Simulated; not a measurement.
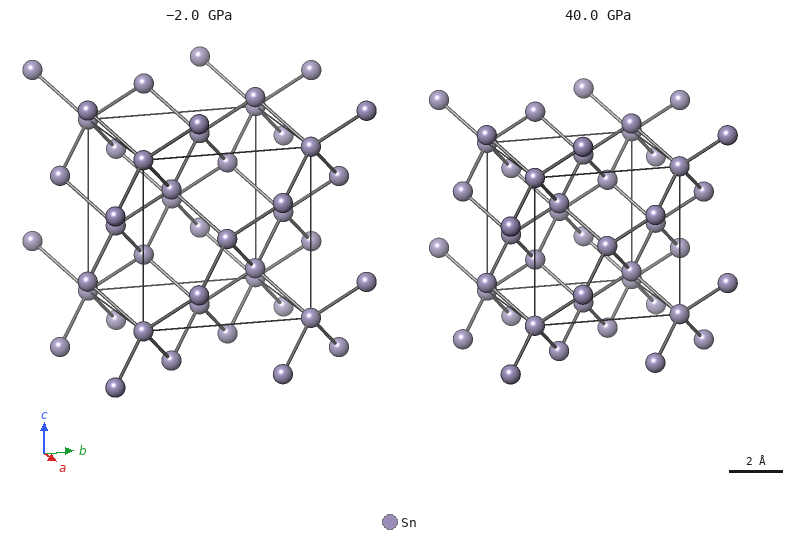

Solid Sn (set up in Fd-3m), relaxed (cell and atoms) at several target pressures. The picture shows the first and the last member. A ball-and-stick model of the conventional cell (4 times the calculation's cell), seen slightly off an axis. Lengths and directions refer to the drawn axes.

Computed with an electronic-structure code: DFT PBEsol, scalar-relativistic, plane waves, PAW. (plane-wave cutoff 420 eV; k-point mesh 12 × 12 × 12; occupations gaussian; smearing width 0.1 eV; no spin polarisation; cell and atoms relaxed; force threshold 0.008 eV/Å)

```json
{"pressure (GPa)": "−2.0", "volume (Å³/atom)": "36.980", "a (Å)": "6.663"}
{"pressure (GPa)": "0.0", "volume (Å³/atom)": "34.977", "a (Å)": "6.541"}
{"pressure (GPa)": "2.0", "volume (Å³/atom)": "33.510", "a (Å)": "6.448"}
{"pressure (GPa)": "5.0", "volume (Å³/atom)": "31.782", "a (Å)": "6.335"}
{"pressure (GPa)": "10.0", "volume (Å³/atom)": "29.726", "a (Å)": "6.196"}
{"pressure (GPa)": "20.0", "volume (Å³/atom)": "?", "a (Å)": "?"}
{"pressure (GPa)": "40.0", "volume (Å³/atom)": "23.843", "a (Å)": "5.756"}
```

Q: One row is withheld. What does the calculation give there?

A: Murnaghan's form V = V₀(1 + B′P/B₀)^(−1/B′), with V₀ = 34.977 Å³ from the row at zero pressure, fits the other rows with B₀ = 41.9 GPa and B′ = 4.23 (largest miss 0.088 Å³). At 20.0 GPa it gives 34.977 × (1 + 4.23 × 20.0/41.9)^(−1/4.23) = 26.936 Å³ per atom. The calculation gives 27.037 Å³/atom (a = 6.003 Å). The estimate is 0.101 Å³/atom too low. From the first member to the last: Sn–Sn 2.885 → 2.493 Å.

The whole series:

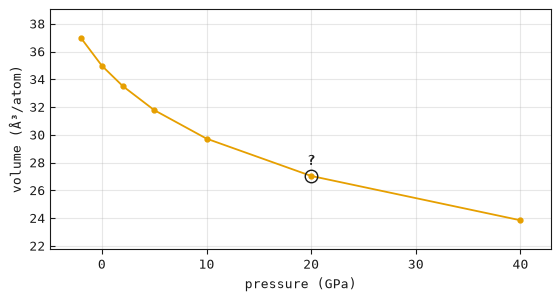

Timing: 7 of the runs behind this (inputs of 2 atoms) took 5.8 to 8.2 s of wall time each (median 7 s), on one thread of AMD EPYC 9R45 (Zen 5). Among them: PBEsol cell relaxation, 7.8 s. Launch command: `dft run input.yaml --threads 1 --pin off --max-ram 2560MiB --backend cpu --events-out ev --progress --plain --runs-dir out`. The hosts were shared, and the program was a development build.
